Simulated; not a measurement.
**Geometry relaxation of TiO₂ (part 1 of 3)**

The run: geometry relaxation of TiO₂ (C2/m, 12 atoms in the cell). Method and program: DFT, PBEsol, plane waves, PAW, no spin polarisation.

The structure derives from a Materials Project entry. The geometry comes from this level: PBE. Figures and captions count atoms from 1; the log counts them from 0 in places.

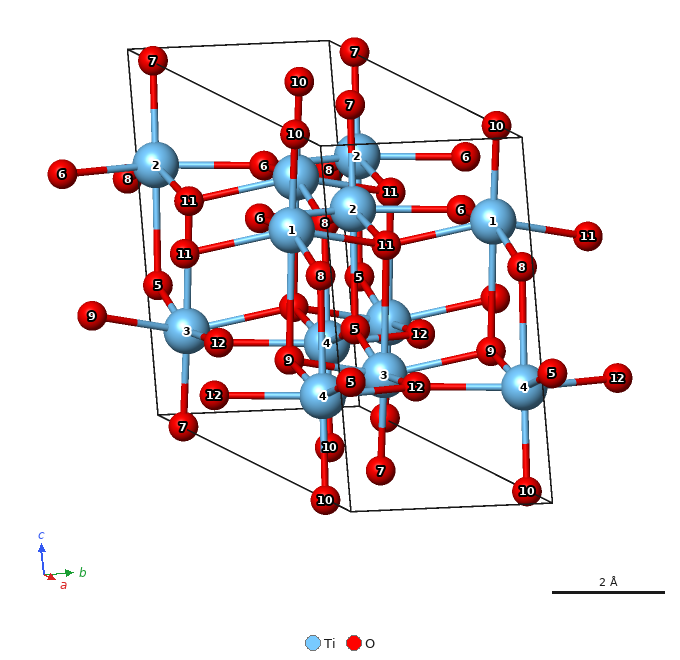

**Figure 1.** The structure as given in the input (ball-and-stick view of the cell 2 times as large as that of the calculation, set on its symmetry axes, seen slightly off an axis; bonded neighbours outside the cell are drawn too; atoms are numbered from 1 in the order of the input). An atom can appear more than once, as a periodic image.

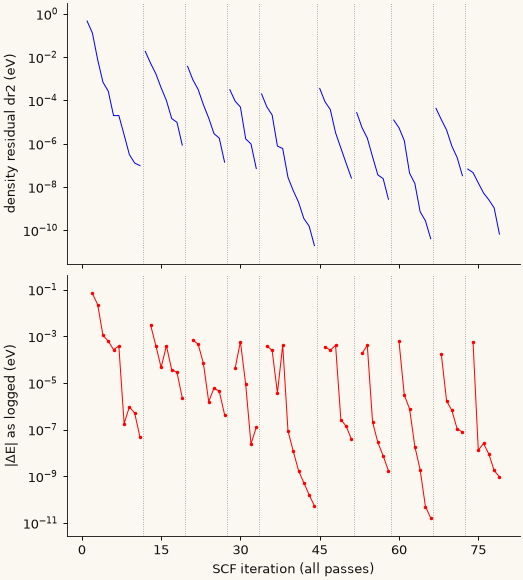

**Figure 2.** Convergence of the self-consistent field: density residual dr2 and size of the energy change against the SCF iteration. The dotted lines part the SCF passes of the relaxation: geometry steps, rejected trials and re-solves on a re-selected basis. The 10 passes take 6 to 11 iterations each, 79 in all.

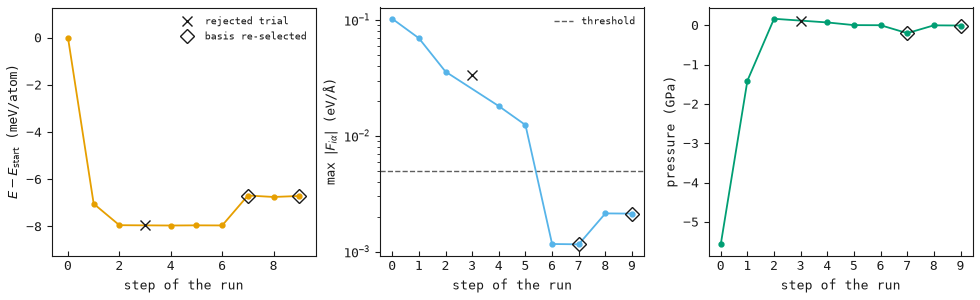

**Figure 3.** Progress of the relaxation, step by step (the first geometry is step 0 here and step 1 in the log).

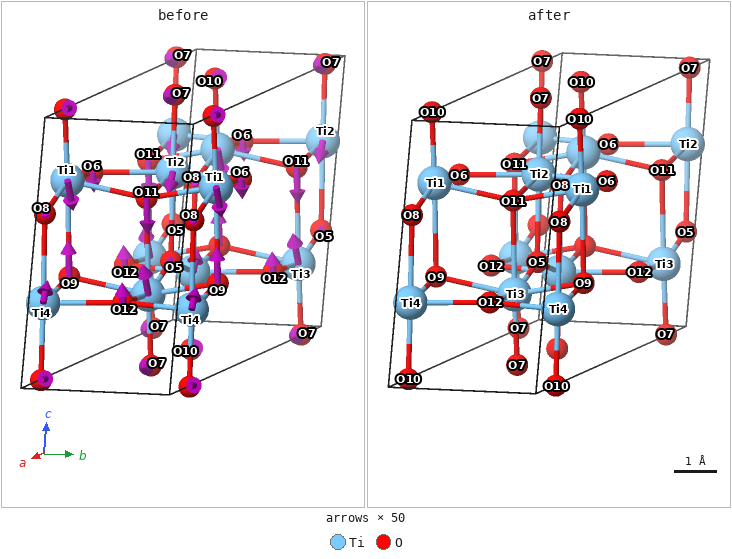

**Figure 4.** Before (left) and after (right) the relaxation, at one scale (ball-and-stick view of the cell 2 times as large as that of the calculation, set on its symmetry axes, seen slightly off an axis). The pink arrows give the displacements (without the part carried along by the change of the cell), magnified 50 times. The largest moves relative to the cell, 0.018 Å, are those of Ti1, Ti3, O9 and O11. By element the largest moves are Ti 0.018 Å, O 0.018 Å. The drawn cell changes as follows: a 12.269 → 12.160 Å (−0.9 %), b 3.755 → 3.730 Å (−0.7 %), c 6.625 → 6.533 Å (−1.4 %); the volume changes by −2.9 %. Distances before and after: Ti1–O9 2.372 → 2.304 Å, Ti2–O5 2.162 → 2.120 Å, Ti2–O11 2.146 → 2.118 Å, Ti1–O6 2.032 → 2.007 Å. The space group stays C2/m (No. 12). Over 7 geometry steps the energy falls by 6.8 meV per atom. Largest force component: 0.1 eV/Å at the start, 0.0021 eV/Å at the end. Pressure: −5.57 GPa at the start and −0.01 GPa at the end. The line search rejected the trial step at point 3 (counted from 0) and went back. 1 further SCF at an unchanged geometry re-selected the plane-wave basis for the new cell. The energy change given includes the shifts at the re-selections in mid-walk, which come without any move. A last SCF at the same geometry on a re-selected plane-wave basis shifts the energy by +0.0 meV per atom. (Atoms are counted from 1 in the order of the input.)

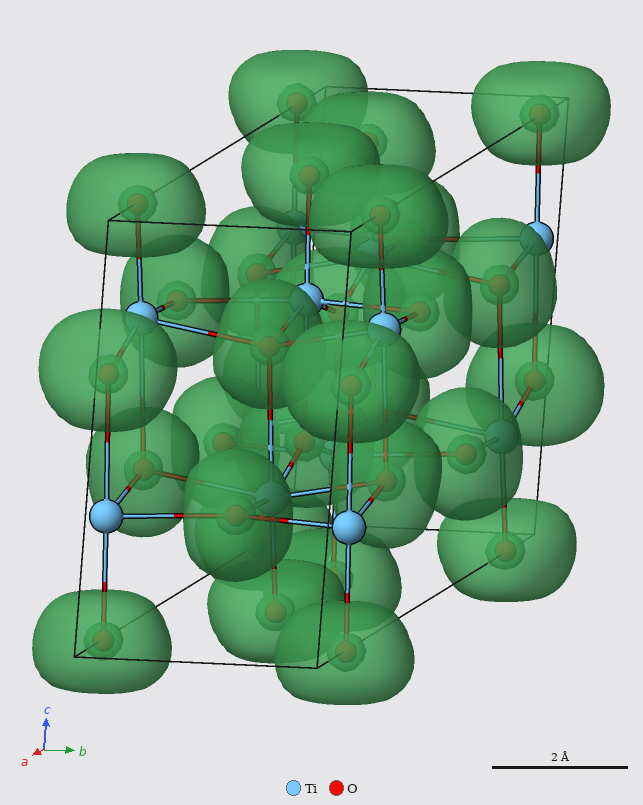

**Figure 5.** Isosurface of the ELF at 0.6 (green), seen slightly off an axis. Only the valence region is drawn (cores and ρ < 0.01 e/Å³ removed). Sticks mark near contacts. The outline is the cell set on symmetry axes. Along the contacts the grid gives the following. Ti–O (1.76 Å): the ELF is about 0.25 at the midpoint. Ti–O (1.85 Å): the ELF is about 0.25 at the midpoint. In a PAW calculation such maps are meaningful between the atoms, not at the nuclei.

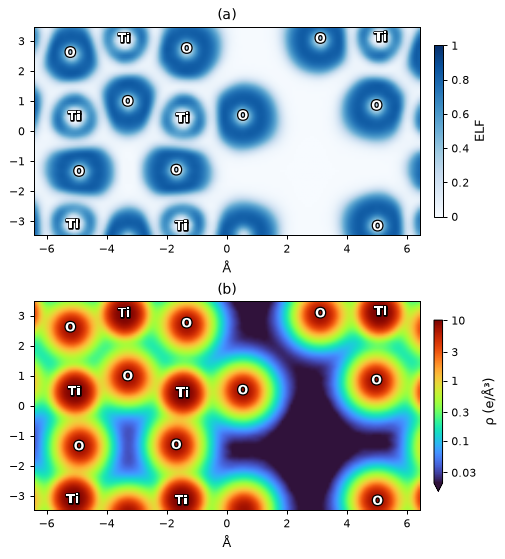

**Figure 6.** (a) electron localisation function; (b) valence electron density on the (010) plane of the conventional cell. The section cuts through Ti and O sites. Ti–O (1.76 Å): ρ is about 1.2 e/Å³ halfway; the ELF is about 0.25 at the midpoint. Ti–O (1.85 Å): ρ at the midpoint is about 0.91 e/Å³; the ELF is about 0.25 at the midpoint. Ti–O (1.91 Å): ρ at the midpoint is about 0.8 e/Å³; the ELF is about 0.20 at the midpoint. Ti–O (2.01 Å): ρ is about 0.63 e/Å³ halfway; the ELF is about 0.20 at the midpoint. Away from the nuclei the density in this plane falls to 0.003 e/Å³ at its lowest. The strong features right at Ti lie inside the PAW spheres (semicore, d or f shells) and say nothing about bonding.

The input and output of the run follow.

Input file:
```yaml
crystal:
  lattice:
    - [6.1347014191, -1.8776916389, -0.006389196]
    - [6.1347014191, 1.8776916389, -0.006389196]
    - [-1.9289823703, 0.0, 6.337818282]
  atoms:
    - { symbol: Ti, position: [0.8060890164, 0.8060890164, 0.7189154022] }
    - { symbol: Ti, position: [0.1006032954, 0.1006032954, 0.7101743473] }
    - { symbol: Ti, position: [0.1939109836, 0.1939109836, 0.2810845978] }
    - { symbol: Ti, position: [0.8993967046, 0.8993967046, 0.2898256527] }
    - { symbol: O, position: [0.058055304, 0.058055304, 0.3696777791] }
    - { symbol: O, position: [0.6386778118, 0.6386778118, 0.706764161] }
    - { symbol: O, position: [0.1325561887, 0.1325561887, 0.0033746133] }
    - { symbol: O, position: [0.941944696, 0.941944696, 0.6303222209] }
    - { symbol: O, position: [0.7355838448, 0.7355838448, 0.3452498404] }
    - { symbol: O, position: [0.8674438113, 0.8674438113, 0.9966253867] }
    - { symbol: O, position: [0.2644161552, 0.2644161552, 0.6547501596] }
    - { symbol: O, position: [0.3613221882, 0.3613221882, 0.293235839] }
kpoints:
  mp_grid: { grid: [6, 6, 4] }
hamiltonian:
  xc: pbesol
scf:
  occupations: { method: fermi_dirac, width: 0.02 }
relax:
  f_tol: 0.005
  cell: {}
output:
  write_density: true
  write_potential: true
  elf: true
  volumetric_format: npy
```

What the program printed:
```
Engine: dft, x86_64-unknown-linux-gnu
Pseudopotentials: kind: paw
Pseudopotential: Ti, paw, valence charge 12, recommended cutoff 420 eV (normal), Ti.paw
Pseudopotential: O, paw, valence charge 6, recommended cutoff 420 eV (normal), O.paw
Functional definition: PBEsol
  exchange = pbesol_x
  correlation = pbesol_c
Crystal: 12 atoms, lattice volume = 145.965 Å³
Basis set: ecut = 420 eV, 2851 PW (Γ), exchange–correlation on 90×90×90 points (8 copies of the dense FFT grid, shifted against one another)
Bands: 60, of which v1, the nominal top of the filled ones, is band 48 counted from 1 (47 counted from 0)
Symmetry: 4 space group operations
Space group: C2/m (ITA 12), of the structure as read, at distance tolerance 5.3e-5 Å
k-points: 47 of 144
Non-local potential: Ti, projectors of the file, l = 0: 3, l = 1: 2, l = 2: 3, l = 3: 1
Non-local potential: O, projectors of the file, l = 0: 2, l = 1: 2, l = 2: 1
PAW form: soft (Blöchl's): semilocal exchange-correlation on the pseudo side does not see the compensation charge
PAW frozen core: Ti, regenerated for the run's functional, and the local potential with it (the file was generated under x = pbe(κ = 0.804, μ = 0.2195149727645171), c = pbe(β = 0.06672455060314922))
PAW frozen core: O, regenerated for the run's functional, and the local potential with it (the file was generated under x = pbe(κ = 0.804, μ = 0.2195149727645171), c = pbe(β = 0.06672455060314922))
PAW one-centre angular grid: Ti, 590 points (default); XC on 64 Gauss nodes
PAW one-centre angular grid: O, 110 points (default); XC on 64 Gauss nodes
Initial density: superposition of atomic densities (neutral atoms: chi_scale 0, normalization atom), corrected by the library's trained network
Initial wavefunctions: pseudopotential atomic-orbital guess
Functional: x = pbesol(κ = 0.804, μ = 0.12345679012345678), c = pbesol(β = 0.046)
SCF iter   1: F=—  HF=-14399.462368 eV  |F-HF|=—  |Δ(HF+E_count)|=         —  Δρ=1.91e-2  dr2=4.68e-1  ethr=1.77e-3  ⟨swp⟩=5.0  Hψ=10589  notcnv=0
preconditioner: auto → Resta (q_TF=auto, 2.544 Å⁻¹)  ε∞=7.7  [insulator: Δε(μ)=2.537 eV  Ē_g=9.535 eV  σ=0.020 eV  W_gap=1.00  n_scr=44 (ndim 8)  ℏωp=24.6 eV  f_vac=0.128  D(μ)=0.00/eV (n_scr^D=0)  ε∞_Penn≈7.7]
SCF iter   2: F=—  HF=-14399.393393 eV  |F-HF|=—  |Δ(HF+E_count)|=   6.90e-2  Δρ=1.01e-2  dr2=1.31e-1  ethr=4.87e-4  ⟨swp⟩=2.1  Hψ=4842  notcnv=0  defer=306
SCF iter   3: F=—  HF=-14399.370584 eV  |F-HF|=—  |Δ(HF+E_count)|=   2.28e-2  Δρ=2.65e-3  dr2=7.59e-3  ethr=1.36e-4  ⟨swp⟩=2.1  Hψ=3905  notcnv=0  defer=306
SCF iter   4: F=—  HF=-14399.369489 eV  |F-HF|=—  |Δ(HF+E_count)|=   1.10e-3  Δρ=7.49e-4  dr2=6.94e-4  ethr=7.90e-6  ⟨swp⟩=2.1  Hψ=4750  notcnv=0  defer=306
SCF iter   5: F=—  HF=-14399.368860 eV  |F-HF|=—  |Δ(HF+E_count)|=   6.29e-4  Δρ=3.75e-4  dr2=2.69e-4  ethr=7.22e-7  ⟨swp⟩=2.0  Hψ=3934  notcnv=0  defer=306
SCF iter   6: F=—  HF=-14399.369129 eV  |F-HF|=—  |Δ(HF+E_count)|=   2.69e-4  Δρ=9.28e-5  dr2=1.99e-5  ethr=2.80e-7  ⟨swp⟩=2.0  Hψ=3615  notcnv=0  defer=306
SCF iter   7: F=—  HF=-14399.369516 eV  |F-HF|=—  |Δ(HF+E_count)|=   3.87e-4  Δρ=1.05e-4  dr2=2.01e-5  ethr=2.08e-8  ⟨swp⟩=2.0  Hψ=4648  notcnv=0  defer=306
SCF iter   8: F=—  HF=-14399.369516 eV  |F-HF|=—  |Δ(HF+E_count)|=   1.84e-7  Δρ=3.47e-5  dr2=2.57e-6  ethr=2.08e-8  ⟨swp⟩=2.0  Hψ=3642  notcnv=0  defer=306
SCF iter   9: F=—  HF=-14399.369517 eV  |F-HF|=—  |Δ(HF+E_count)|=   9.56e-7  Δρ=1.11e-5  dr2=3.11e-7  ethr=2.68e-9  ⟨swp⟩=2.0  Hψ=3641  notcnv=0  defer=306
SCF iter  10: F=—  HF=-14399.369518 eV  |F-HF|=—  |Δ(HF+E_count)|=   5.12e-7  Δρ=8.42e-6  dr2=1.28e-7  ethr=1.04e-10  ⟨swp⟩=10.9  Hψ=25028  notcnv=0
SCF iter  11: F=-14399.369518 eV  HF=-14399.369518 eV  |F-HF|=5.16e-8  |Δ(HF+E_count)|=   4.80e-8  Δρ=7.88e-6  dr2=9.74e-8  ethr=1.04e-10  ⟨swp⟩=11.0  Hψ=29368  notcnv=0
SCF 1 converged in 11 iterations: F = -14399.369518 eV  dr2 = 9.74e-8
  greatest PAW one-centre occupation: 0.999 electrons in one spin orbital (limit 2), on the Ti atom at site 1 (counted from 0), in its partial waves of l = 0
relax step   1: F+E_penalty+E_count = -14399.36951760 eV  Δ(F+E_penalty+E_count) = +0.000e0 eV  max|allowed force component| = 1.025e-1 eV/Å  Δτ_max = 0.0000 Å  P = -5.570 GPa  Ω = 145.965 Å³  (11 SCF iters, dr2 threshold 1.00e-7 eV, accepted)
Crystal: 12 atoms, lattice volume = 142.861 Å³
Basis set: ecut = 420 eV, 2797 PW (Γ), exchange–correlation on 90×90×90 points (8 copies of the dense FFT grid, shifted against one another)
Initial density: handed on by an earlier stage of this run
Initial wavefunctions: those handed on with the density
iter 1 solved again at ethr=1.82e-5 eV; its pass at ethr=3.10e-3 eV (dr2=1.75e-2 eV) is discarded
SCF iter   1: F=—  HF=-14399.457931 eV  |F-HF|=—  |Δ(HF+E_count)|=         —  Δρ=3.56e-3  dr2=1.86e-2  ethr=1.82e-5  ⟨swp⟩=2.1  Hψ=16146  notcnv=0
preconditioner: auto → Resta (q_TF=auto, 2.553 Å⁻¹)  ε∞=7.4  [insulator: Δε(μ)=2.810 eV  Ē_g=9.816 eV  σ=0.020 eV  W_gap=1.00  n_scr=44 (ndim 8)  ℏωp=24.9 eV  f_vac=0.120  D(μ)=0.00/eV (n_scr^D=0)  ε∞_Penn≈7.4]
SCF iter   2: F=—  HF=-14399.454777 eV  |F-HF|=—  |Δ(HF+E_count)|=   3.15e-3  Δρ=1.60e-3  dr2=5.29e-3  ethr=1.82e-5  ⟨swp⟩=2.0  Hψ=4888  notcnv=0
SCF iter   3: F=—  HF=-14399.454379 eV  |F-HF|=—  |Δ(HF+E_count)|=   3.99e-4  Δρ=8.43e-4  dr2=1.72e-3  ethr=5.51e-6  ⟨swp⟩=2.0  Hψ=4508  notcnv=0
SCF iter   4: F=—  HF=-14399.454332 eV  |F-HF|=—  |Δ(HF+E_count)|=   4.67e-5  Δρ=3.77e-4  dr2=3.85e-4  ethr=1.79e-6  ⟨swp⟩=2.0  Hψ=4047  notcnv=0
SCF iter   5: F=—  HF=-14399.453938 eV  |F-HF|=—  |Δ(HF+E_count)|=   3.94e-4  Δρ=2.37e-4  dr2=1.00e-4  ethr=4.01e-7  ⟨swp⟩=2.0  Hψ=3985  notcnv=0
SCF iter   6: F=—  HF=-14399.453975 eV  |F-HF|=—  |Δ(HF+E_count)|=   3.74e-5  Δρ=8.87e-5  dr2=1.46e-5  ethr=1.04e-7  ⟨swp⟩=2.0  Hψ=4046  notcnv=0
SCF iter   7: F=—  HF=-14399.454004 eV  |F-HF|=—  |Δ(HF+E_count)|=   2.86e-5  Δρ=8.14e-5  dr2=9.74e-6  ethr=1.52e-8  ⟨swp⟩=2.0  Hψ=4323  notcnv=0
SCF iter   8: F=-14399.454008 eV  HF=-14399.454006 eV  |F-HF|=2.46e-6  |Δ(HF+E_count)|=   2.34e-6  Δρ=2.10e-5  dr2=8.65e-7  ethr=1.25e-9  ⟨swp⟩=10.6  Hψ=30043  notcnv=0
SCF 2 converged in 8 iterations: F = -14399.454008 eV  dr2 = 8.65e-7
  greatest PAW one-centre occupation: 0.999 electrons in one spin orbital (limit 2), on the Ti atom at site 3 (counted from 0), in its partial waves of l = 0
relax step   2: F+E_penalty+E_count = -14399.45400836 eV  Δ(F+E_penalty+E_count) = -8.449e-2 eV  max|allowed force component| = 6.963e-2 eV/Å  Δτ_max = 0.0100 Å  P = -1.411 GPa  Ω = 142.861 Å³  energy of the carried Pulay correction = +1.350e-2 eV  (8 SCF iters, dr2 threshold 1.20e-6 eV, accepted)
Crystal: 12 atoms, lattice volume = 141.759 Å³
Basis set: ecut = 420 eV, 2773 PW (Γ), exchange–correlation on 90×90×90 points (8 copies of the dense FFT grid, shifted against one another)
iter 1 solved again at ethr=4.27e-6 eV; its pass at ethr=3.10e-3 eV (dr2=4.10e-3 eV) is discarded
SCF iter   1: F=—  HF=-14399.465207 eV  |F-HF|=—  |Δ(HF+E_count)|=         —  Δρ=1.53e-3  dr2=3.81e-3  ethr=4.27e-6  ⟨swp⟩=2.1  Hψ=13953  notcnv=0  defer=1
preconditioner: auto → Resta (q_TF=auto, 2.557 Å⁻¹)  ε∞=7.4  [insulator: Δε(μ)=2.825 eV  Ē_g=9.856 eV  σ=0.020 eV  W_gap=1.00  n_scr=44 (ndim 8)  ℏωp=25.0 eV  f_vac=0.122  D(μ)=0.00/eV (n_scr^D=0)  ε∞_Penn≈7.4]
SCF iter   2: F=—  HF=-14399.464505 eV  |F-HF|=—  |Δ(HF+E_count)|=   7.03e-4  Δρ=6.95e-4  dr2=9.11e-4  ethr=3.97e-6  ⟨swp⟩=2.0  Hψ=4146  notcnv=0
SCF iter   3: F=—  HF=-14399.464969 eV  |F-HF|=—  |Δ(HF+E_count)|=   4.64e-4  Δρ=3.66e-4  dr2=3.25e-4  ethr=9.49e-7  ⟨swp⟩=2.0  Hψ=3696  notcnv=0
SCF iter   4: F=—  HF=-14399.464899 eV  |F-HF|=—  |Δ(HF+E_count)|=   6.97e-5  Δρ=1.63e-4  dr2=6.38e-5  ethr=3.39e-7  ⟨swp⟩=2.0  Hψ=3982  notcnv=0
SCF iter   5: F=—  HF=-14399.464897 eV  |F-HF|=—  |Δ(HF+E_count)|=   1.60e-6  Δρ=9.04e-5  dr2=1.54e-5  ethr=6.65e-8  ⟨swp⟩=2.0  Hψ=3947  notcnv=0
SCF iter   6: F=—  HF=-14399.464903 eV  |F-HF|=—  |Δ(HF+E_count)|=   6.04e-6  Δρ=3.62e-5  dr2=2.93e-6  ethr=1.60e-8  ⟨swp⟩=2.0  Hψ=4039  notcnv=0
SCF iter   7: F=—  HF=-14399.464908 eV  |F-HF|=—  |Δ(HF+E_count)|=   4.43e-6  Δρ=3.46e-5  dr2=1.81e-6  ethr=1.25e-9  ⟨swp⟩=10.0  Hψ=23046  notcnv=0
SCF iter   8: F=-14399.464909 eV  HF=-14399.464908 eV  |F-HF|=4.33e-7  |Δ(HF+E_count)|=   4.44e-7  Δρ=8.65e-6  dr2=1.41e-7  ethr=1.25e-9  ⟨swp⟩=9.6  Hψ=19459  notcnv=0
SCF 3 converged in 8 iterations: F = -14399.464909 eV  dr2 = 1.41e-7
  Residual-converged pass: ⟨swp⟩=1.0  Hψ=3009  notcnv=0  max |occ|·‖R‖ = 7.0e-9 eV (tolerance 1.0e-8 eV)  dr2=1.41e-7  dr2_onsite=4.87e-9  max |Δocc| = 0.0e0
relax step   3: F+E_penalty+E_count = -14399.46490869 eV  Δ(F+E_penalty+E_count) = -1.090e-2 eV  max|allowed force component| = 3.580e-2 eV/Å  Δτ_max = 0.0057 Å  P = +0.163 GPa  Ω = 141.759 Å³  energy of the carried Pulay correction = +1.836e-2 eV  (8 SCF iters, dr2 threshold 1.20e-6 eV, accepted)
Crystal: 12 atoms, lattice volume = 141.784 Å³
Basis set: ecut = 420 eV, 2769 PW (Γ), exchange–correlation on 90×90×90 points (8 copies of the dense FFT grid, shifted against one another)
iter 1 solved again at ethr=3.07e-7 eV; its pass at ethr=3.10e-3 eV (dr2=2.95e-4 eV) is discarded
```

Time and hardware: the PBEsol relaxation behind this (12 atoms in its input) took 26 s (wall time) on one NVIDIA H100 GPU, with 2 threads of AMD EPYC 7R13 (Zen 3). The host was shared, so the time is rough. The program was a development build.
